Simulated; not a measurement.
# NiSi: a failed or faulty run and its cure

System: NiSi (P2₁3, 16 atoms in the cell).
Method of the first run: DFT, scan0x, plane waves, PAW.

The structure derives from an entry of the Crystallography Open Database. Text and figures count atoms from 1; the logs count them from 0 in places.

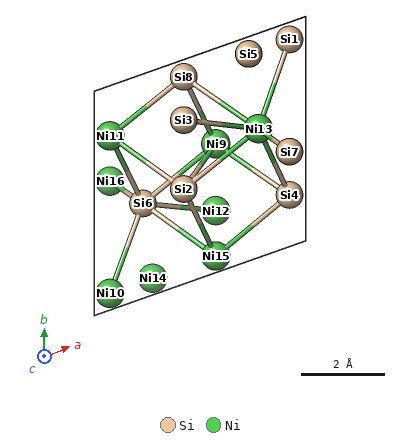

The starting structure (ball-and-stick view of the cell of the calculation, along the c axis; atoms are numbered from 1 in the order of the input).

## Input file, the first run
```yaml
crystal:
  lattice:
    - [-4.4679769699, 4.4679769699, 0.0]
    - [0.0, 4.4679769699, -4.4679769699]
    - [-4.4679769699, 0.0, -4.4679769699]
  atoms:
    - { symbol: Si, position: [0.9232322598, 0.9232322598, 0.2303032205] }
    - { symbol: Si, position: [0.4232322598, 0.4232322598, 0.7303032205] }
    - { symbol: Si, position: [0.4232322598, 0.7303032205, 0.9232322598] }
    - { symbol: Si, position: [0.9232322598, 0.2303032205, 0.4232322598] }
    - { symbol: Si, position: [0.7303032205, 0.9232322598, 0.9232322598] }
    - { symbol: Si, position: [0.2303032205, 0.4232322598, 0.4232322598] }
    - { symbol: Si, position: [0.9232322598, 0.4232322598, 0.9232322598] }
    - { symbol: Si, position: [0.4232322598, 0.9232322598, 0.4232322598] }
    - { symbol: Ni, position: [0.5744952374, 0.5744952374, 0.2765142879] }
    - { symbol: Ni, position: [0.0744952374, 0.0744952374, 0.7765142879] }
    - { symbol: Ni, position: [0.0744952374, 0.7765142879, 0.5744952374] }
    - { symbol: Ni, position: [0.5744952374, 0.2765142879, 0.0744952374] }
    - { symbol: Ni, position: [0.7765142879, 0.5744952374, 0.5744952374] }
    - { symbol: Ni, position: [0.2765142879, 0.0744952374, 0.0744952374] }
    - { symbol: Ni, position: [0.5744952374, 0.0744952374, 0.5744952374] }
    - { symbol: Ni, position: [0.0744952374, 0.5744952374, 0.0744952374] }
basis:
  ecutwfc: 420
kpoints:
  mp_grid: { grid: [8, 8, 8] }
hamiltonian:
  xc: scan0x
scf:
  occupations: { method: gaussian, width: 0.1 }
  max_iter: 75
output:
  forces: true
  eigenvalues: true
  stress: true
relax:
  adjacent_minimum: "off"
  f_tol: 0.015
  max_steps: 60
  cell: { stress_tol: 0.15 }
```

Launched with:
```bash
dft run input.yaml --threads 2 --pin off --max-ram 5120MiB --backend cpu --events-out ev --progress --plain --runs-dir out
```

Hardware: 2 threads of Arm Neoverse V2, 24 GiB of memory available, shared host.

## Output (the first run)
```
Error: YAML parse error: error: line 28 column 7: hamiltonian.xc: unknown variant `scan0x`, expected one of `lda`, `lda-pw`, `pw92`, `pbe`, `pbesol`, `rpbe`, `revpbe`, `blyp`, `pbe0`, `revpbe0`, `b3lyp`, `b3lyp5`, `hse06`, `wpbeh`, `hiss`, `lc_wpbe`, `cam_b3lyp`, `hf`, `r2scan`, `r2scanh`, `r2scan0`, `r2scan50`
  --> <input>:28:7
   |
26 |   mp_grid: { grid: [8, 8, 8] }
27 | hamiltonian:
28 |   xc: scan0x
   |       ^ hamiltonian.xc: unknown variant `scan0x`, expected one of `lda`, `lda-pw`, `pw92`, `pbe`, `pbesol`, `rpbe`, `revpbe`, `blyp`, `pbe0`, `revpbe0`, `b3lyp`, `b3lyp5`, `hse06`, `wpbeh`, `hiss`, `lc_wpbe`, `cam_b3lyp`, `hf`, `r2scan`, `r2scanh`, `r2scan0`, `r2scan50`
29 | scf:
30 |   occupations: { method: gaussian, width: 0.1 }
   |
```

What went wrong, and how is the input to be mended?

This input holds a deliberate fault: an unknown functional (`hamiltonian.xc`). The program refused the input: “YAML parse error: error: line 28 column 7: hamiltonian.xc: unknown variant `scan0x`, expected one of `lda`, `lda-pw`, `pw92`, `pbe`, `pbesol`, `rpbe`, `revpbe`, `blyp`, `pbe0`, `revpbe0`, `b3lyp`, `b3lyp5`, `hse06`, `wpbeh`, `hiss`, `lc_wpbe`, `cam_b3lyp`, `hf`, `r2scan`, `r2scanh`, `r2scan0`, `r2scan50` …”

A run of the same system that converges differs from this input as follows (lines with − go, lines with + come):
```diff
-  xc: scan0x
+  xc: pbesol
-  max_iter: 75
```

## Output, shortened to warnings, some set-up lines, iterations and results (the second run)
```
Basis set: ecut = 420 eV, 3479 PW (Γ), exchange–correlation on 90×90×90 points (8 copies of the dense FFT grid, shifted against one another)
Symmetry: 24 space group operations
k-points: 35 of 512 (time reversal used)
Initial density: superposition of atomic densities (neutral atoms: chi_scale 0, normalization atom), corrected by the library's trained network
[...]
SCF iter   1: F=—  HF=-51419.800951 eV  |F-HF|=—  |Δ(HF+E_count)|=         —  Δρ=1.93e-2  dr2=3.74e-1  ethr=1.77e-3  ⟨swp⟩=6.5  Hψ=14347  notcnv=0  defer=31
SCF iter   2: F=—  HF=-51419.743889 eV  |F-HF|=—  |Δ(HF+E_count)|=   5.71e-2  Δρ=4.76e-3  dr2=2.46e-2  ethr=2.13e-4  ⟨swp⟩=2.9  Hψ=7437  notcnv=0  defer=351
SCF iter   3: F=—  HF=-51419.740689 eV  |F-HF|=—  |Δ(HF+E_count)|=   3.20e-3  Δρ=1.44e-3  dr2=2.52e-3  ethr=1.40e-5  ⟨swp⟩=1.4  Hψ=3592  notcnv=0  defer=351
SCF iter   4: F=—  HF=-51419.740140 eV  |F-HF|=—  |Δ(HF+E_count)|=   5.49e-4  Δρ=2.30e-4  dr2=5.46e-5  ethr=1.43e-6  ⟨swp⟩=2.0  Hψ=4853  notcnv=0  defer=351
SCF iter   5: F=—  HF=-51419.740249 eV  |F-HF|=—  |Δ(HF+E_count)|=   1.09e-4  Δρ=5.59e-5  dr2=3.97e-6  ethr=3.10e-8  ⟨swp⟩=2.1  Hψ=5534  notcnv=0  defer=351
[... 8 lines ...]
SCF iter   5: F=-51419.740249 eV  HF=-51419.740249 eV  |F-HF|=2.18e-11  |Δ(HF+E_count)|=  1.46e-11  Δρ=1.42e-7  dr2=2.30e-11  ethr=1.00e-12  ⟨swp⟩=1.0  Hψ=3710  notcnv=0
SCF iter   6: F=-51419.740249 eV  HF=-51419.740249 eV  |F-HF|=7.28e-12  |Δ(HF+E_count)|=    0.00e0  Δρ=3.12e-8  dr2=1.19e-12  ethr=1.00e-12  ⟨swp⟩=1.0  Hψ=3710  notcnv=0
SCF iter   7: F=-51419.740249 eV  HF=-51419.740249 eV  |F-HF|=0.00e0  |Δ(HF+E_count)|=    0.00e0  Δρ=1.28e-8  dr2=2.31e-13  ethr=1.00e-12  ⟨swp⟩=1.6  Hψ=7745  notcnv=0
SCF 2 converged in 7 iterations: F = -51419.740249 eV  dr2 = 2.31e-13
relax step   2: F+E_penalty+E_count = -51419.74024912 eV  Δ(F+E_penalty+E_count) = -1.171e-9 eV  max|allowed force component| = 9.655e-4 eV/Å  Δτ_max = 0.0000 Å  P = +0.010 …
basis re-selected at this cell: Δ(F+E_penalty+E_count) = -1.171e-9 eV, ΔP = -0.000 GPa vs the last step (what re-selecting the basis moved, of the pressure what is left beyond the Pulay correction that the steps carried, after the strain that the cell walked since its last selection, with what the …
SCF converged after 7 iterations
Free energy (F): -51419.740249 eV
Harris-Foulkes:  -51419.740249 eV  (|F-HF|=0.00e0)
Internal energy: -51419.717005 eV  (E = F + TS)
E sigma→0 (E₀):  -51419.728627 eV
Entropy (-TS):   -0.023244 eV (-1.453 meV/atom)
Fermi energy:    16.845298 eV
--- Per-component energies (eV) ---
  E_band       = -2309.772570
  E_kinetic    = 2642.342737
  E_local      = -34386.589459  (includes V_loc(G=0)·N_el)
  E_nonlocal   = 5302.999206
  E_hartree    = 14824.703638
  E_xc         = -1137.612045
  E_vxc        = -1281.658175  (∫ρ·V_xc dr)
  E_paw        = -16765.647646  (= ΣΔE_a)
  E_vpaw       = -4236.278326  (= ΣTr[D̂ρ^β])
  E_aug_tail   = 0.004250  (compensation charges beyond the density's cutoff)
  E_ewald      = -21901.748481
  E_core_change = 1.830796  (= ΣΔE_core)
  E_smearing   = -0.023244  (= −TS)
  E_closure    = 0.000000  (closes the sum)
  Σ components = -51419.740249   (vs F -51419.740249, Δ=0.00e0)
--- Forces (eV/Å), atoms counted from 1 ---
  atom   1  Si    -0.00068973    -0.00068973    -0.00068973
  atom   2  Si    -0.00068973    -0.00068973    -0.00068973
  atom   3  Si     0.00068973     0.00068973    -0.00068973
  atom   4  Si     0.00068973     0.00068973    -0.00068973
  atom   5  Si    -0.00068973     0.00068973     0.00068973
  atom   6  Si    -0.00068973     0.00068973     0.00068973
  atom   7  Si     0.00068973    -0.00068973     0.00068973
  atom   8  Si     0.00068973    -0.00068973     0.00068973
  atom   9  Ni     0.00096546     0.00096546     0.00096546
  atom  10  Ni     0.00096546     0.00096546     0.00096546
  atom  11  Ni    -0.00096546    -0.00096546     0.00096546
  atom  12  Ni    -0.00096546    -0.00096546     0.00096546
  atom  13  Ni     0.00096546    -0.00096546    -0.00096546
  atom  14  Ni     0.00096546    -0.00096546    -0.00096546
  atom  15  Ni    -0.00096546     0.00096546    -0.00096546
  atom  16  Ni    -0.00096546     0.00096546    -0.00096546
  max |Σ_I F_I| component: 1.04e-16 eV/Å
--- Stress (GPa, compression-positive) ---
[...]
```

## The two runs side by side

```csv
quantity,the first run,the second run
outcome,refused,converged
free energy per atom (eV),–,−3213.7338
gap on the mesh (eV),–,0.00
pressure (GPa),–,0.01
volume per atom (Å³),–,11.15
largest force (eV/Å),–,0.002
SCF iterations,–,14
irreducible k-points,–,35
```

Notes on the second run: The run has no spin polarisation, so a magnetic state may lie lower.
